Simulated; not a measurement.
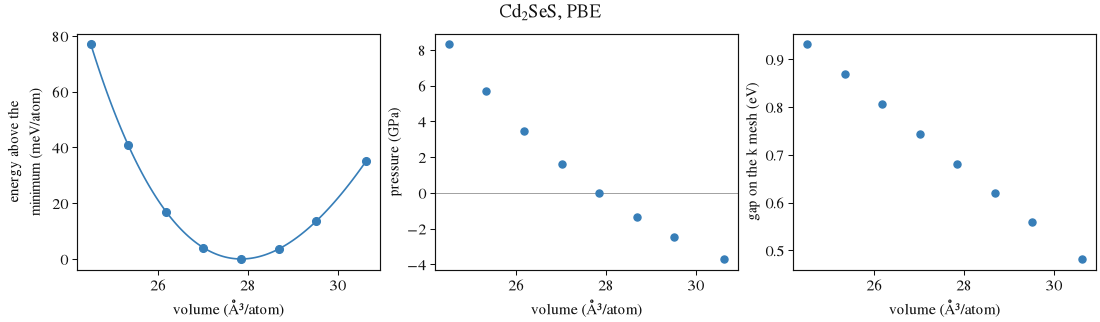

Energy above the minimum, pressure and gap on the k mesh against volume for Cd₂SeS, space group P3m1 (No. 156).

A third-order Birch–Murnaghan fit gives V0 = 27.85 Å³/atom, B0 = 48.4 GPa and B′ = 4.6. The energy above the minimum is 77.0 meV/atom at volume 24.506 Å³/atom and 35.1 meV/atom at 30.632 Å³/atom; the lowest computed point is at volume 27.848 Å³/atom (0.0 meV/atom). The pressure falls from 8.31 GPa at volume 24.506 Å³/atom to −3.70 GPa at 30.632 Å³/atom, and changes sign near 27.8 Å³/atom. The gap on the k mesh stays open and runs from 0.931 eV at volume 24.506 Å³/atom to 0.482 eV at 30.632 Å³/atom.

Computed with an electronic-structure code: third-order Birch-Murnaghan fit to density functional energies at scaled volumes of the given relaxed cell, shape and atoms relaxed at each volume (as far as symmetry leaves them free); energies count from the fitted minimum; plane waves with PAW datasets, Γ-centred k mesh. Level: PBE, no spin polarisation.

- wave cutoff: 420 eV
- k mesh: 6×6×4
- occupations: Gaussian
- smearing width: 0.02 eV

Cell as given: a = 4.288 Å, b = 4.288 Å, c = 6.997 Å, α = 90.00°, β = 90.00°, γ = 120.00°; 4 atoms.

Caveats: a crossing between the sampled k points may be missed; coarse k mesh.

Input of one of the runs behind the figure:
```
crystal:
  lattice:
    - [4.2976523, 0.0, 0.0]
    - [-2.14882615, 3.72187607, 0.0]
    - [0.0, 0.0, 7.00787306]
  atoms:
    - { symbol: Cd, position: [0.0, 0.0, 0.49022701] }
    - { symbol: Cd, position: [0.33333333, 0.66666667, 0.009644] }
    - { symbol: Se, position: [0.33333333, 0.66666667, 0.62574601] }
    - { symbol: S, position: [0.0, 0.0, 0.122382] }
basis:
  ecutwfc: 420
kpoints:
  mp_grid: { grid: [6, 6, 4] }
hamiltonian:
  xc: pbe
scf:
  occupations: { method: gaussian, width: 0.02 }
output:
  forces: true
  stress: true
  eigenvalues: true
  write_density: true
  write_potential: true
  elf: true
  volumetric_format: npy
relax:
  adjacent_minimum: "off"
  f_tol: 0.01
  max_steps: 80
  cell: { stress_tol: 0.05 }
```

Command:
```bash
dft run input.yaml --threads 1 --pin off --max-ram 2560MiB --backend cpu --events-out ev --progress --plain --runs-dir out
```

Wall times with 4 atoms in the input, where recorded: PBE fixed-volume relaxation (7 runs), 14 to 19 s each; PBE cell relaxation, 21 s. They ran on one thread of Intel Xeon 6975P-C (Granite Rapids). This isn't a like-for-like benchmark. The hosts were shared with other jobs. The program was a development build.
